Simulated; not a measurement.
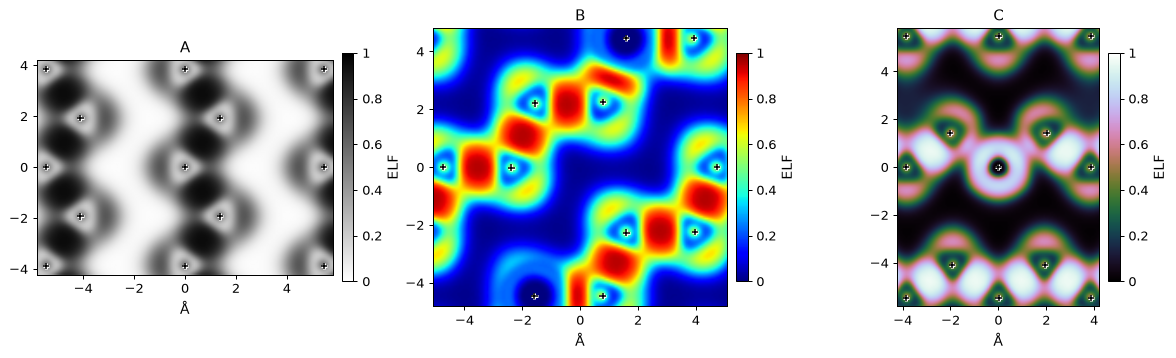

The electron localisation function of 3 systems, each on a plane through atoms (crosses mark nuclei in the plane).

Computed with an electronic-structure code, DFT PBE, scalar-relativistic, plane waves, PAW.

System 1: ZnSi31 (cell charge −2, with a compensating background) (cell with a defect), the (101̄) plane of the calculation cell. 

System 2: Si15S (cell with a defect), the (101̄) plane of the calculation cell. 

```
CELL_PARAMETERS angstrom
0.00000 5.47009 -5.47009
5.47009 5.47009 0.00000
5.47009 0.00000 -5.47009
ATOMIC_POSITIONS crystal
S 0.12609 0.12364 0.12430
Si 0.12487 0.62436 0.12434
Si 0.62662 0.12342 0.12445
Si 0.62724 0.62444 0.12497
Si 0.12534 0.12230 0.62568
Si 0.12562 0.62390 0.62610
Si 0.62741 0.12298 0.62609
Si 0.62655 0.62396 0.62570
Si 0.25700 0.73089 0.25590
Si 0.25588 0.25379 0.25519
Si 0.75031 0.74902 0.25184
Si 0.73562 0.25394 0.25559
Si 0.25267 0.74765 0.74972
Si 0.25700 0.25353 0.73326
Si 0.75115 0.74856 0.75046
Si 0.75079 0.25010 0.74998
```

System 3: Si, the (101) plane of the conventional cell. Space group Fd-3m; a cell that goes back to a database of computed crystals (as listed there, or changed since), not necessarily the ambient phase.

Match each panel to its system.

Panel A is system 3, Si: the plane holds Si. Si–Si (2.37 Å): the ELF peaks at about 0.95 between the atoms; a shared electron pair. Panel B is system 1, ZnSi31: the plane holds Zn and Si. Zn–Si (2.35 Å): the ELF peaks at about 0.90 in the valence shell of Si, 0.9 Å from its nucleus, and is about 0.70 at the midpoint. Panel C is system 2, Si15S: the plane holds S and Si. Si–Si (2.34 Å): the ELF peaks at about 0.95 between the atoms; localised, covalent bonding.

Wall-clock times: PBE cell relaxation (2 atoms), 6.8 s; PBE relaxation (2 runs, 16 to 32 atoms), 60 to 64 s each. They ran on 4 threads of Intel Xeon at 2.1 GHz (Emerald Rapids). Launch command: `dft run input.yaml --threads 4 --pin off --max-ram 8192MiB --backend cpu --events-out ev --progress --plain --runs-dir out`. Each time covers all that its run computed. The hosts were shared, and the program was a development build.
